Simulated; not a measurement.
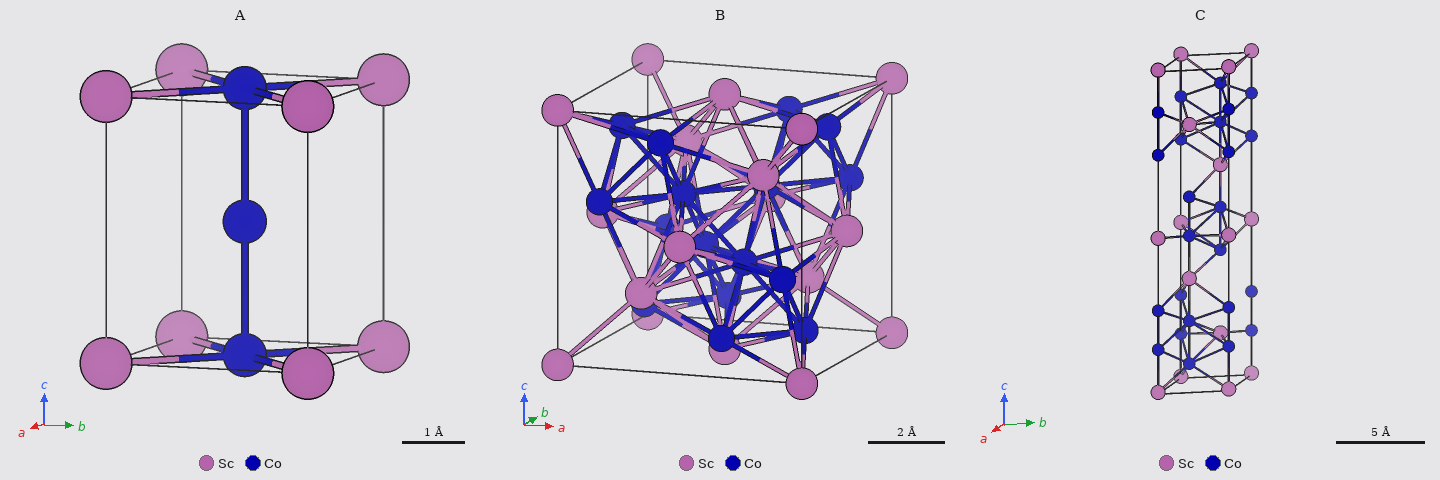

Three structures of ScCo2, each relaxed to rest (conventional cells in solid outline, small ones repeated, each panel with its own scale). Method: DFT PBE, scalar-relativistic, plane waves, PAW, with collinear spins.

### Give the type and space group of each panel.

A: 3 atoms a cell on a primitive tetragonal lattice, P4/mmm; B: cubic Laves phase (C15, MgCu₂ type), Fd-3m; C: 18 atoms a cell on a rhombohedral (trigonal R) lattice, R3m.

### Rank them by energy, lowest first.

B, then C (+537 meV/atom) and A (+895 meV/atom), energies at zero smearing.

### Collect the results in a table.

| panel | structure | E − E(lowest) (meV/atom) | volume (Å³/atom) | gap (eV) |
| --- | --- | --- | --- | --- |
| B | Fd-3m | 0 | 13.7 | metal |
| C | R3m | 537 | 15.4 | metal |
| A | P4/mmm | 895 | 17.9 | metal |

Some of these may be structure types tried for this composition rather than known phases, and the most stable form need not be among them. Gaps are taken on the k-mesh, the band path or extra points of each run.

Time and hardware: 3 timed runs behind this (PBE cell relaxation; inputs of 3 to 6 atoms) needed 2.8 to 4.5 min of wall time each, on 1 to 4 threads of various Arm Neoverse and Intel Xeon processors. The hosts were shared, so the times are rough. The program was a development build.
